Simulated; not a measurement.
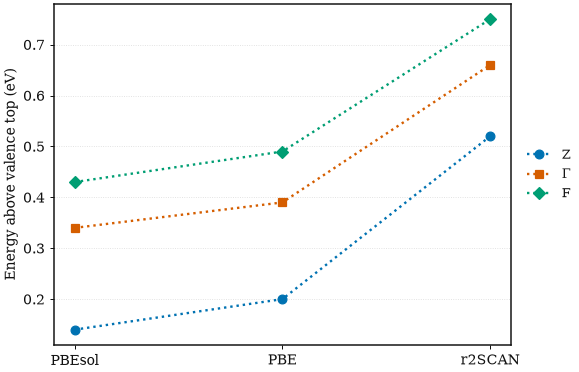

Lowest conduction level at each named k point, counted from the valence-band top at Z, by several methods on one cell of GaGeTe, space group R-3m (No. 166), 6 atoms in the primitive cell; a = 4.072 Å, c = 36.015 Å (hexagonal axes). All runs are with spin-orbit coupling and carry no moments. In reduced coordinates of the cell that was run, Z is (0.5, 0.5, 0.5) and F is (0.5, 0.5, 0).

### Does r2SCAN shift these levels rigidly from PBE?

The shifts are +0.32 eV at Z, +0.27 eV at Γ and +0.26 eV at F, and at points that aren't plotted +0.28 eV (L): over the named points that both runs hold, a spread of 0.06 eV on a mean of 0.28 eV, so one shift describes them only roughly.

### How do the methods rank at Z?

From low to high: PBEsol 0.14, PBE 0.20, r2SCAN 0.52 eV.

### Do the methods agree on which of these conduction levels is lowest?

Yes: all put it at Z.

| method | program | Z (eV) | Γ (eV) | F (eV) |
| --- | --- | --- | --- | --- |
| PBEsol | unnamed code | 0.14 | 0.34 | 0.43 |
| PBE | unnamed code | 0.20 | 0.39 | 0.49 |
| r2SCAN | unnamed code | 0.52 | 0.66 | 0.75 |

Settings. PBEsol: built-in PAW, 8×8×8 k mesh, 420 eV cutoff, Fermi-Dirac smearing of 0.05 eV. PBE: built-in PAW, 6×6×6 k mesh, 420 eV cutoff, Fermi-Dirac smearing of 0.05 eV. r2SCAN: built-in PAW, 6×6×6 k mesh, 500 eV cutoff, Fermi-Dirac smearing of 0.05 eV.

These are three of the 4 methods that were run on this cell. LDA, GGA and most meta-GGA functionals understate gaps. The cell is a database's computed one. PBEsol and r2SCAN: the PAW data sets were made with another functional. In reduced coordinates of the cell that was run, L is (0.5, 0, 0).

Wall-clock times with 6 atoms in the input: PBE band structure with spin-orbit coupling, 3.4 min on 2 threads of Intel Xeon 6975P-C (Granite Rapids); PBEsol band structure with spin-orbit coupling, 10 min on 2 threads of AMD EPYC (Zen 3); r2SCAN band structure with spin-orbit coupling, 16 min on 2 threads of Arm Neoverse V1. Each time covers all that its run computed. The hosts were shared with other jobs. The program was a development build.
